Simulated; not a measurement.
```yaml
crystal:
  lattice:
    - [3.68690, 0.00000, 0.00000]
    - [-1.84345, 3.19295, 0.00000]
    - [0.00000, 0.00000, 8.12428]
  atoms:
    - { symbol: Y, position: [0.33333, 0.66667, 0.67699] }
    - { symbol: Y, position: [0.66667, 0.33333, 0.32301] }
    - { symbol: C, position: [0.00000, 0.00000, 0.00000] }
    - { symbol: N, position: [0.00000, 0.00000, 0.15173] }
    - { symbol: N, position: [0.00000, 0.00000, 0.84827] }
    - { symbol: O, position: [0.33333, 0.66667, 0.39702] }
    - { symbol: O, position: [0.66667, 0.33333, 0.60298] }
```

Space group P-3m1; a structure from a database of computed crystals, not necessarily the ambient phase.

Method: DFT PBEsol, scalar-relativistic, plane waves, PAW.

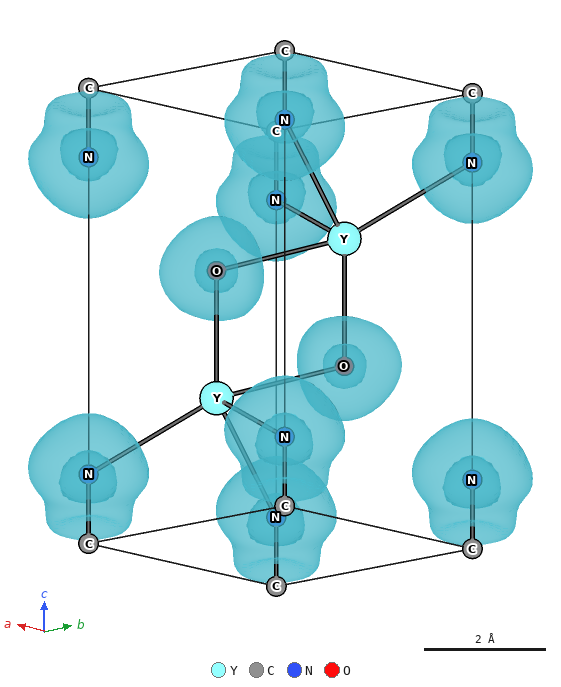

Y2CN2O2. Isosurface of the ELF at 0.7 (cyan), seen at an oblique angle. Only the valence region is drawn (cores and ρ < 0.01 e/Å³ removed). Sticks mark near contacts.

In a PAW calculation such maps are meaningful between the atoms, not at the nuclei.

Question: Identify the bonds, lone pairs and shells in this picture.

Answer: The ELF exceeds this value in two regions on N in which the atom's valence shell and bonds are merged and two regions wrapped around O (the valence shell of each), counted in one cell of 7 atoms. Any copies at cell faces, edges or corners count once. Along the contacts the grid gives the following. C–N (1.23 Å): the ELF peaks at about 0.90 between the atoms (inside overlapping PAW spheres, so only a guide): a short, multiple covalent bond. Y–O (2.21 Å): the ELF peaks at about 0.80 in the valence shell of O, 0.6 Å from its nucleus, and drops to about 0.15 between the two atoms; an ionic contact with no shared pair.

Question: Does the calculation give a band gap?

Answer: It is gapped, with a Kohn–Sham gap of 3.9 eV on the k-point mesh (the band edges may lie off the mesh, which would make the gap smaller).

The PBEsol cell relaxation behind this (7 atoms in its input) needed 9 s on 4 threads of Intel Xeon 6975P-C (Granite Rapids), with a peak memory of 0.54 GiB. The command was `dft run input.yaml --threads 4 --pin off --max-ram 9216MiB --backend cpu --events-out ev --progress --plain --runs-dir out`. The host was shared with other jobs. The program was a development build.
